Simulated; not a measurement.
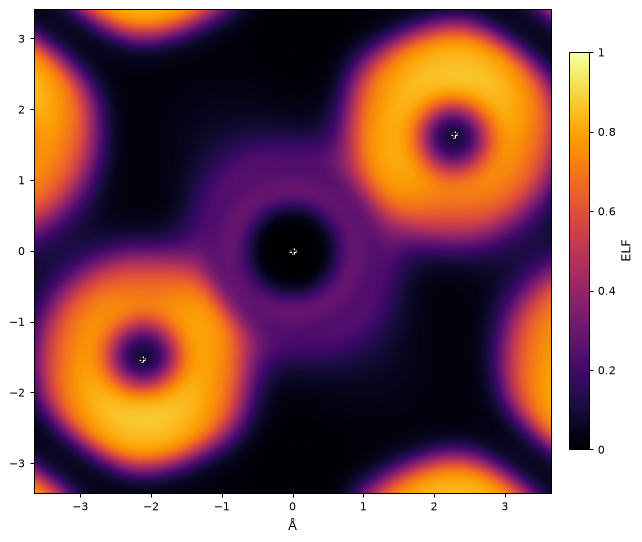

The electron localisation function on a plane through atoms (crosses mark nuclei in the plane).

Method: DFT PBEsol, scalar-relativistic, plane waves, PAW.

Candidates:
A. SnSe₂, a = 6.61 Å, b = 3.82 Å, c = 6.15 Å, α = 90.00°, β = 90.00°, γ = 90.00°. Space group Cm; changed on purpose from its base cell (all Se atoms moved -0.100 Å, as atom 2 towards its neighbour atom 1 (Sn) at 2.716 A); not relaxed (largest force 1.0 eV/Å).
B. Cu, a = 3.56 Å, b = 3.56 Å, c = 3.56 Å, α = 90.00°, β = 90.00°, γ = 90.00°. Space group Fm-3m; a cell that goes back to a database of computed crystals (as listed there, or changed since), not necessarily the ambient phase; computed without spin polarisation.
C. Hf₂N, a = 5.30 Å, b = 5.30 Å, c = 3.23 Å, α = 90.00°, β = 90.00°, γ = 90.00°. Space group P4₂/mnm; a cell that goes back to a database of computed crystals (as listed there, or changed since), not necessarily the ambient phase.

Which candidate gave the map?

Answer. Candidate A: SnSe₂ on the (010) plane of the conventional cell, which holds Sn and Se. Sn–Se (2.62 Å): the ELF is about 0.60 at the midpoint. Sn–Se (2.82 Å): the ELF is about 0.60 at the midpoint.

Wall-clock times: PBEsol single point (3 atoms), 68 s; PBEsol cell relaxation (2 runs), 15 s to 2.7 min each. They ran on one thread of Intel Xeon 6975P-C (Granite Rapids) or Intel Xeon Platinum 8259CL (Skylake/Cascade Lake). Each time covers all that its run computed. The hosts were shared, so the times are rough. The program was a development build.
